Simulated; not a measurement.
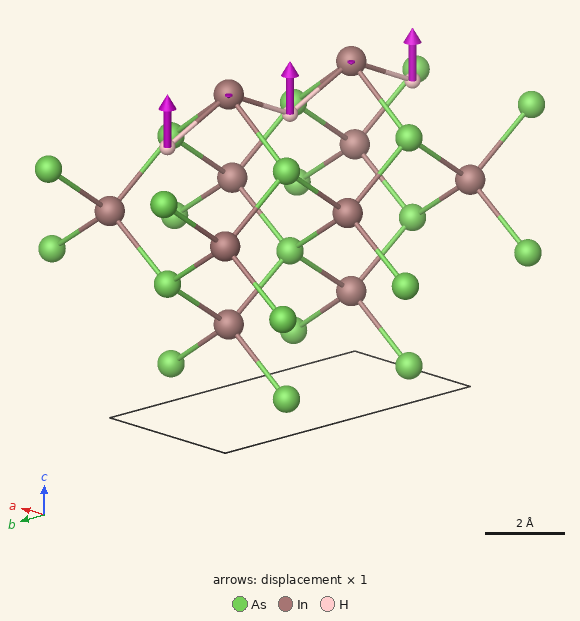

A constrained relaxation of a slab of composition In3As3H (cut from the F-43m phase). The starting structure is drawn; purple arrows show the displacements, at their true length.

The picture is a ball-and-stick view of the 1 × 2 repeat of the cell, outlined in the plane, without the vacuum, seen from a free direction.

Case: H put at a bridge In-In site. The slab is the (1 0 0) face of InAs with H on it. 3 atoms are held fixed.

All numbers below come from DFT PBEsol, scalar-relativistic, plane waves, PAW.

Input file:
```yaml
crystal:
  lattice:
    - [4.3044884334, 0.0, 0.0]
    - [0.0, 4.3044884334, 0.0]
    - [0.0, 0.0, 26.609332402]
  atoms:
    - { symbol: As, position: [0.0, 0.5, 0.3194368003] }
    - { symbol: In, position: [0.5, 0.5, 0.3766297602] }
    - { symbol: As, position: [0.5, 0.0, 0.4338227201] }
    - { symbol: In, position: [0.0, 0.0, 0.4894380325] }
    - { symbol: As, position: [0.0, 0.5, 0.5482065611] }
    - { symbol: In, position: [0.5, 0.5, 0.6074784776] }
    - { symbol: H, position: [0.5, 1.0, 0.5714009095] }
basis:
  ecutwfc: 420
kpoints:
  mp_grid: { grid: [7, 7, 1] }
hamiltonian:
  xc: pbesol
scf:
  occupations: { method: gaussian, width: 0.1 }
output:
  forces: true
  eigenvalues: true
  write_density: true
  write_potential: true
  elf: true
  volumetric_format: npy
relax:
  adjacent_minimum: "off"
  f_tol: 0.03
  max_steps: 70
  constraints: [{ sites: [0, 1, 2] }]
efield:
  axis: 3
  dipole_correction: true
  ramp_width: 0.04
```

Launched with:
```bash
dft run input.yaml --threads 2 --pin off --max-ram 5120MiB --backend cpu --events-out ev --progress --plain --runs-dir out
```

**Which element moves most?**

Hydrogen: up to 1.41 Å, against 0.10 Å for indium.

**What happened in the run?**

The largest move is that of H7, 1.41 Å along the normal (+c). Largest moves by element: H 1.41 Å, In 0.10 Å. As stays in place. The cell stays as it was. Among the contacts that change: In6–H7 2.357 → 2.223 Å, As5–In6 2.668 → 2.609 Å, In4–As5 2.660 → 2.649 Å, As3–In4 2.612 → 2.621 Å. Among the angles between lasting bonds that change: In6–As5–In6 107.5° → 111.1°, As5–In6–As5 107.5° → 111.1°. Over 8 accepted moves (9 points after the start) the energy falls by 1.130 eV per cell of the calculation. Largest force component left free by the constraints: 1.1 eV/Å at the start, 0.0058 eV/Å at the end. 1 step only repeated the SCF at the same geometry. The run took 4.1 min on 2 threads of AMD EPYC 7R43 64-Core Processor (Zen 3), with other jobs on the host, peak memory 0.86 GiB.

Limits of the set-up: the periodic images lie only 4.3 Å apart, so the values are limited by the cell's size.
